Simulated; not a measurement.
## Single-point calculation of GaAs (part 2 of 2)

Continued. System: GaAs (F-43m, 32 atoms in the cell). Method: DFT PBEsol, scalar-relativistic, plane waves, PAW, no spin polarisation; cutoff 420 eV, 3×3×3 k-mesh, Gaussian smearing of 0.02 eV. The structure derives from a Materials Project entry. It belongs to a series of runs on one base structure; here: the perfect crystal in a cell of 32 atoms.

## Output, continued
```
  k-point 1: bands = ["-27.1500", "-27.1500", "-27.1499", "-27.1494", "-27.1494", "-27.1494", "-27.1493", "-27.1493", "-27.1493", "-27.1493", ... 59 levels left out ..., "-27.1392", "-27.1391", "-27.1391", "-27.1391", "-27.1391", "-27.1390", "-27.1390", "-27.1390", "-27.1387", "-27.1387", "-27.1387", "-6.8678", "-6.8651", "-6.8651", "-6.8556", "-6.8485", "-6.8485", "-6.8485", "-6.8485", "-6.8476", "-6.8476", "-6.8313", "-6.8313", "-6.8313", "-6.8313", "-6.8110", "-6.7774", "-6.7571", "-6.7549",
      "-6.7478", "-6.7444", "-6.7412", "-6.7412", "-6.7412", "-6.7412", "-6.7384", "-6.7384", "-6.7384", "-6.7384", "-6.7358", "-6.7358", "-6.7358", "-6.7358", "-6.7332", "-6.7332", "-6.7304", "-6.7291", "-6.7291", "-6.7291", "-6.7291", "-6.7266", "-6.7266", "-6.7230", "-6.7194", "-6.7187", "-6.7187", "-6.7164", "-6.7164", "-6.7143", "-6.7023", "-6.7023", "-6.7012", "-6.6923", "-6.6923", "-6.6902", "-6.6860", "-6.6860", "-6.6860", "-6.6860",
      "-6.6858", "-6.6858", "-6.6858", "-6.6858", "-6.6848", "-6.6830", "-6.6812", "-6.6800", "-6.6793", "-6.6793", "-6.6793", "-6.6793", "-6.6789", "-6.6777", "-6.6777", "-6.6777", "-6.6777", "-6.6761", "-6.6761", "-6.6725", "-6.6716", "-6.6716", "-4.5014", "-3.9002", "-3.3867", "-3.3867", "-3.3867", "-3.3867", "-2.9082", "-2.9082", "-2.6844", "-2.6844", "-2.6844", "-2.6844", "-2.4911", "-2.4911", "-2.4055", "-2.2066", "1.2783", "1.5541",
      "1.6248", "1.6248", "1.6582", "1.6582", "1.6582", "1.6582", "2.2043", "2.2043", "2.6099", "2.6099", "2.6099", "2.6099", "3.8805", "4.0239", "4.5345", "4.6738", "4.6738", "4.6738", "4.6738", "4.7887", "4.7887", "5.1453", "5.1453", "5.3370", "5.3370", "5.5260", "5.7376", "5.7376", "5.7376", "5.7376", "5.9107", "5.9386", "5.9591", "5.9591", "6.0588", "6.2291", "6.2291", "6.2291", "6.2291", "6.8107",
      "6.8107", "6.8107", "6.8107", "7.3300", "7.4917", "7.9032", "9.6684", "9.8471", "9.9079", "9.9079", "10.1789", "10.4025", "10.4025", "10.4606", "10.4606", "10.4606", "10.4606", "10.5503", "10.8500", "10.8500", "10.8500", "10.8500", "11.1409", "11.3966", "11.3966", "11.7854", "11.8067", "11.8067", "11.9299", "12.1647", "12.1647", "12.1647", "12.1647", "12.3985", "12.3985", "12.3985", "12.3985", "12.4348", "12.5663", "12.6629",
      "13.0301", "13.0301", "13.4737", "13.4737", "13.4737", "13.4737", "13.5973", "13.8292", "14.1828", "14.1828", "14.1828"]
  k-point 2: bands = ["-27.1497", "-27.1497", "-27.1497", "-27.1495", "-27.1495", "-27.1495", "-27.1495", "-27.1495", "-27.1495", "-27.1494", ... 59 levels left out ..., "-27.1391", "-27.1391", "-27.1389", "-27.1389", "-27.1389", "-27.1389", "-27.1389", "-27.1389", "-27.1389", "-27.1389", "-27.1389", "-6.8579", "-6.8579", "-6.8579", "-6.8579", "-6.8579", "-6.8579", "-6.8484", "-6.8484", "-6.8484", "-6.8462", "-6.8462", "-6.8462", "-6.8238", "-6.8027", "-6.8027", "-6.8027", "-6.7495", "-6.7495",
      "-6.7495", "-6.7477", "-6.7477", "-6.7477", "-6.7448", "-6.7448", "-6.7371", "-6.7371", "-6.7371", "-6.7330", "-6.7330", "-6.7330", "-6.7297", "-6.7297", "-6.7297", "-6.7288", "-6.7288", "-6.7288", "-6.7288", "-6.7288", "-6.7288", "-6.7266", "-6.7266", "-6.7266", "-6.7207", "-6.7207", "-6.7207", "-6.7207", "-6.7207", "-6.7207", "-6.6957", "-6.6957", "-6.6957", "-6.6938", "-6.6938", "-6.6938", "-6.6938", "-6.6938", "-6.6938", "-6.6857",
      "-6.6857", "-6.6857", "-6.6850", "-6.6850", "-6.6850", "-6.6803", "-6.6803", "-6.6795", "-6.6795", "-6.6795", "-6.6768", "-6.6768", "-6.6768", "-6.6759", "-6.6759", "-6.6759", "-6.6759", "-6.6759", "-6.6759", "-6.6739", "-6.6739", "-6.6739", "-4.0933", "-4.0933", "-4.0933", "-3.5695", "-3.0348", "-3.0348", "-3.0348", "-2.8221", "-2.8221", "-2.8221", "-2.4268", "-2.4268", "-2.4268", "-2.4268", "-2.4268", "-2.4268", "1.5482", "1.5482",
      "1.5482", "1.5482", "1.5482", "1.5482", "1.6136", "1.6136", "1.6136", "2.3498", "2.3498", "2.3498", "2.6203", "4.2559", "4.2559", "4.2559", "4.4203", "4.4203", "4.4203", "4.4203", "4.4203", "4.4203", "5.2890", "5.2890", "5.2890", "5.3638", "5.3638", "5.3638", "5.6324", "5.6324", "5.6324", "5.6324", "5.6324", "5.6324", "5.9501", "5.9501", "5.9501", "6.3763", "6.3763", "6.3763", "7.0556", "7.0556",
      "7.0556", "7.0913", "7.0913", "7.1158", "7.1158", "7.1158", "9.1600", "10.0967", "10.0967", "10.0967", "10.1061", "10.1061", "10.1061", "10.2785", "10.2785", "10.2785", "10.4789", "10.4789", "10.4789", "10.4789", "10.4789", "10.4789", "11.6272", "11.6272", "11.6272", "11.8158", "11.8158", "11.8158", "12.4169", "12.4169", "12.4169", "12.6569", "12.6569", "12.6569", "12.6569", "12.6569", "12.6569", "12.6769", "12.6769", "13.0615",
      "13.0615", "13.0615", "13.5287", "13.5287", "13.5287", "13.7542", "13.7542", "13.7542", "14.0255", "14.0255", "14.0255"]
  k-point 3: bands = ["-27.1500", "-27.1497", "-27.1497", "-27.1497", "-27.1497", "-27.1496", "-27.1496", "-27.1496", "-27.1491", "-27.1491", ... 59 levels left out ..., "-27.1390", "-27.1390", "-27.1390", "-27.1390", "-27.1389", "-27.1389", "-27.1389", "-27.1389", "-27.1388", "-27.1388", "-27.1388", "-6.8642", "-6.8642", "-6.8577", "-6.8577", "-6.8577", "-6.8577", "-6.8506", "-6.8410", "-6.8410", "-6.8410", "-6.8410", "-6.8258", "-6.8258", "-6.8258", "-6.8258", "-6.7958", "-6.7487", "-6.7487",
      "-6.7403", "-6.7403", "-6.7403", "-6.7403", "-6.7398", "-6.7398", "-6.7398", "-6.7398", "-6.7386", "-6.7386", "-6.7386", "-6.7386", "-6.7369", "-6.7369", "-6.7369", "-6.7369", "-6.7310", "-6.7310", "-6.7310", "-6.7310", "-6.7244", "-6.7244", "-6.7240", "-6.7240", "-6.7189", "-6.7189", "-6.7189", "-6.7189", "-6.7158", "-6.7158", "-6.7005", "-6.6967", "-6.6967", "-6.6918", "-6.6918", "-6.6918", "-6.6918", "-6.6913", "-6.6913", "-6.6913",
      "-6.6913", "-6.6872", "-6.6794", "-6.6794", "-6.6794", "-6.6794", "-6.6789", "-6.6789", "-6.6789", "-6.6789", "-6.6787", "-6.6786", "-6.6786", "-6.6786", "-6.6786", "-6.6761", "-6.6761", "-6.6761", "-6.6761", "-6.6752", "-6.6752", "-6.6726", "-4.2902", "-3.7022", "-3.7022", "-3.7022", "-3.7022", "-3.1598", "-2.9852", "-2.9852", "-2.9852", "-2.9852", "-2.3004", "-2.3004", "-2.3004", "-2.3004", "-2.1730", "-2.1730", "1.3298", "1.3298",
      "1.5019", "1.5019", "1.5019", "1.5019", "1.5542", "1.5542", "1.5542", "1.5542", "2.6490", "3.6124", "3.6124", "3.6124", "3.6124", "4.2091", "4.2091", "4.2091", "4.2091", "4.6553", "4.6553", "4.7978", "4.7978", "5.2630", "5.2630", "5.2630", "5.2630", "5.2836", "5.7872", "5.7872", "5.9502", "5.9502", "5.9502", "5.9502", "6.2013", "6.2013", "6.2013", "6.2013", "6.5351", "6.5351", "6.5351", "6.5351",
      "6.8561", "6.8561", "6.8561", "6.8561", "7.0022", "7.0022", "9.5107", "9.5865", "9.5865", "9.5865", "9.5865", "10.4841", "10.5038", "10.5038", "10.5038", "10.5038", "10.5777", "11.0555", "11.2055", "11.2055", "11.3443", "11.3443", "11.3443", "11.3443", "11.4138", "11.4138", "11.7411", "11.7411", "11.7411", "11.7411", "12.5035", "12.5035", "12.5035", "12.5035", "12.8075", "12.8075", "12.8075", "12.8075", "13.0386", "13.0386",
      "13.0386", "13.0386", "13.2659", "13.2659", "13.3017", "13.3017", "13.3017", "13.3017", "13.6600", "13.6600", "13.6600"]
```

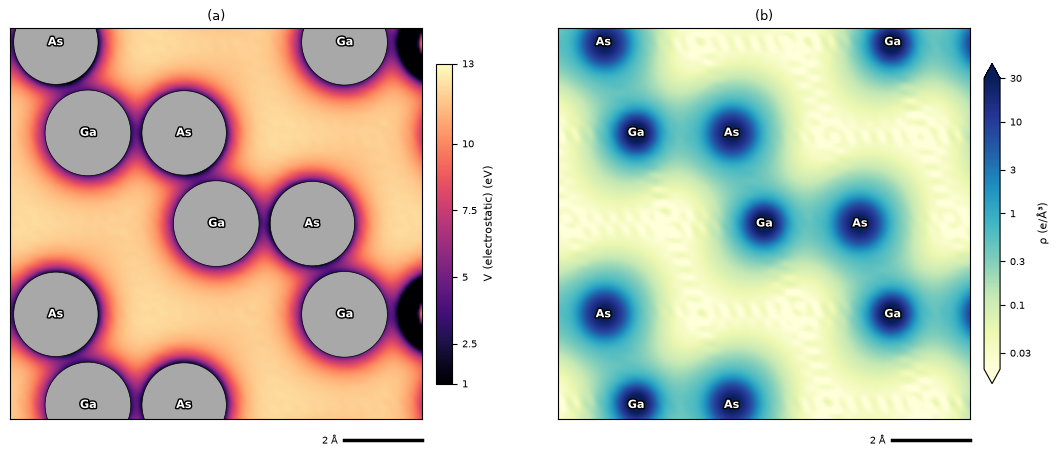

(a) electrostatic potential energy of an electron; (b) valence pseudo-density on the (010) plane of the calculation cell. Grey discs, where drawn, cover atomic cores. The section cuts through Ga and As sites. Ga–As (2.45 Å): ρ is about 0.5 e/Å³ halfway. The density dies away to nearly zero in the voids. Outside the cores the potential energy rises away from the atoms and is highest about 2.3 Å from the nearest atoms; outside the discs it spans about 11 eV, and its zero is arbitrary. The plotted fields are those of the smooth pseudo-waves, so they aren't physical inside the PAW spheres.

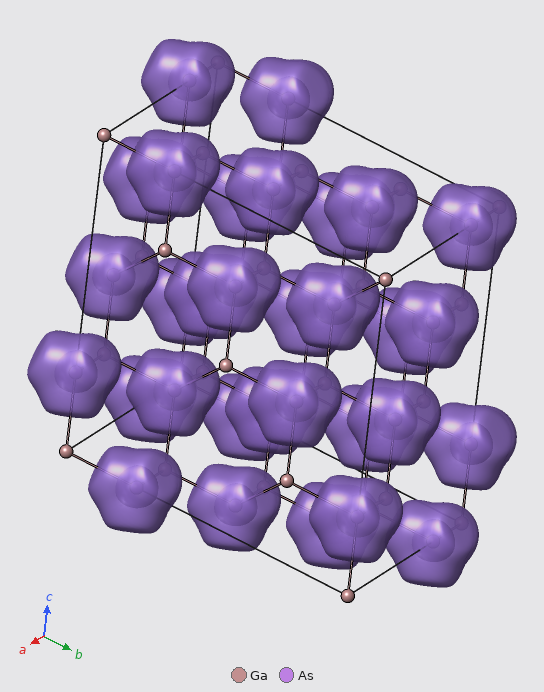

Isosurface of the electron localisation function at 0.55 (purple), seen slightly off an axis. Core shells and regions of very low density are left out. Sticks mark near contacts. The outline is the calculation cell. Along the contacts the grid gives the following. Ga–As (2.45 Å): the ELF peaks at about 0.80 between the atoms, which marks a covalent bond.

This output came from the following input.

## Input
```yaml
crystal:
  lattice:
    - [5.6579528202, 5.6579528202, -5.6579528202]
    - [-5.6579528202, -5.6579528202, -5.6579528202]
    - [-5.6579528202, 5.6579528202, 5.6579528202]
  atoms:
    - { symbol: Ga, position: [0.25, 0.0, 0.75] }
    - { symbol: Ga, position: [0.5, 0.75, 0.75] }
    - { symbol: Ga, position: [0.75, 0.5, 0.75] }
    - { symbol: Ga, position: [0.75, 0.0, 0.25] }
    - { symbol: Ga, position: [0.0, 1.0, 0.0] }
    - { symbol: Ga, position: [0.25, 0.75, 0.0] }
    - { symbol: Ga, position: [0.5, 0.5, 0.0] }
    - { symbol: Ga, position: [0.75, 0.25, 0.0] }
    - { symbol: Ga, position: [0.0, 0.25, 0.75] }
    - { symbol: Ga, position: [0.5, 0.0, 0.5] }
    - { symbol: Ga, position: [0.75, 0.75, 0.5] }
    - { symbol: Ga, position: [0.0, 0.75, 0.25] }
    - { symbol: Ga, position: [0.25, 0.5, 0.25] }
    - { symbol: Ga, position: [0.5, 0.25, 0.25] }
    - { symbol: Ga, position: [0.0, 0.5, 0.5] }
    - { symbol: Ga, position: [0.25, 0.25, 0.5] }
    - { symbol: As, position: [0.25, 0.0, 0.0] }
    - { symbol: As, position: [0.5, 0.75, 0.0] }
    - { symbol: As, position: [0.75, 0.5, 0.0] }
    - { symbol: As, position: [0.75, 0.0, 0.5] }
    - { symbol: As, position: [0.0, 0.0, 0.25] }
    - { symbol: As, position: [0.25, 0.75, 0.25] }
    - { symbol: As, position: [0.5, 0.5, 0.25] }
    - { symbol: As, position: [0.75, 0.25, 0.25] }
    - { symbol: As, position: [0.0, 0.25, 0.0] }
    - { symbol: As, position: [0.5, 0.0, 0.75] }
    - { symbol: As, position: [0.75, 0.75, 0.75] }
    - { symbol: As, position: [0.0, 0.75, 0.5] }
    - { symbol: As, position: [0.25, 0.5, 0.5] }
    - { symbol: As, position: [0.5, 0.25, 0.5] }
    - { symbol: As, position: [0.0, 0.5, 0.75] }
    - { symbol: As, position: [0.25, 0.25, 0.75] }
basis:
  ecutwfc: 420
  xc_grid: 2
kpoints:
  mp_grid: { grid: [3, 3, 3], shift: [0.0, 0.0, 0.0] }
hamiltonian:
  xc: pbesol
scf:
  occupations: { method: gaussian, width: 0.02 }
output:
  forces: true
  stress: true
  eigenvalues: true
  write_density: true
  write_potential: true
  elf: true
  volumetric_format: npy
```

Run as:
```bash
dft run input.yaml --threads 4 --pin off --max-ram 8192MiB --backend cpu --events-out ev --progress --plain --runs-dir out
```

## Summary

| quantity | value |
| --- | --- |
| outcome | converged |
| space group (tolerance 0.01 Å) | F-43m (216) |
| electrons treated | 448 |
| free energy | −136909.7379 eV |
| Fermi energy | 8.232 eV |
| gap on the k-point mesh | 0.43 eV |
| pressure | 0.02 GPa |
| largest force (length of the vector) | under 0.001 eV/Å |
| hardware | 4 threads of Intel Xeon @ 2.70GHz, 189 GiB of memory available, shared host |
| wall time | 45 s (CPU time 2.2 min) |
| peak memory | 3.3 GiB |
